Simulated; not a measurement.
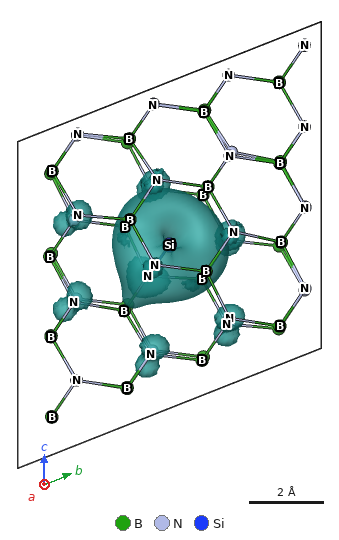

Figure 1: Interstitial Si in BN (64-site supercell, relaxed). Density of the Kohn–Sham states between −0.56 and −0.26 eV from the Fermi level (set midway between the highest filled and lowest empty level), scaled to one electron: teal surface at 0.015 1/Å³, in the supercell (defect at the centre) seen along the a axis.

Host space group Fmm2; k mesh 2×2×2, Gaussian smearing of 0.05 eV; spin-polarised. The Si atom has relaxed 0.4 Å away from where it was put; distances are from its end position. The host cell comes from a database of computed structures, not from a measurement. Periodic copies of the defect are only 8.2 Å apart, so its states may overlap. The defect started at one place with small seeded moments; other sites and spin states weren't tried.

Level of theory: DFT PBE, scalar-relativistic, plane waves, PAW.

In a PAW calculation such maps are meaningful between the atoms, not at the nuclei.

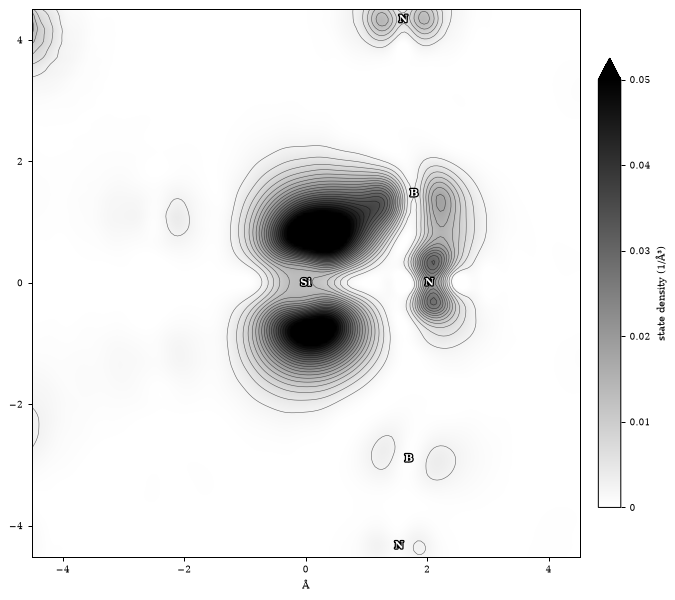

Also shown: a map on a plane through the defect site (centre) and two of its neighbours; periodic copies of the defect may show near the edges.

### Is this a localised defect state, and where does it sit?

The summed density of these states is localised: about 85 % of it stands above the even share that like atoms far from the site hold, and about 60 % lies on the five atoms within 2.4 Å of the site, out of 65. The largest shares are on the Si atom at the site (50 %) and one N atom 2.0 Å from the site (under 10 %). Shares are sums over atomic cells sized by the Bader volumes. Projected on a minimal set of atomic orbitals, a measure other than the cells, its character is Si 3p (55 %), N 2p (25 %) and B 2p (20 %). The window holds 2 spin-orbitals, filled, all of one spin. The perfect supercell's gap on this k mesh is 3.8 eV (semilocal functionals narrow gaps, and a coarse mesh can miss the band edges).

Cost: 4 timed runs behind this (inputs of 64 to 65 atoms) needed 15 s to 9.6 min of wall time each, on 4 threads of Arm Neoverse N1. Launch command: `dft run input.yaml --threads 4 --pin off --max-ram 10240MiB --backend cpu --events-out ev --progress --plain --runs-dir out`. The machines were shared, so the times are rough. The program was a development build.
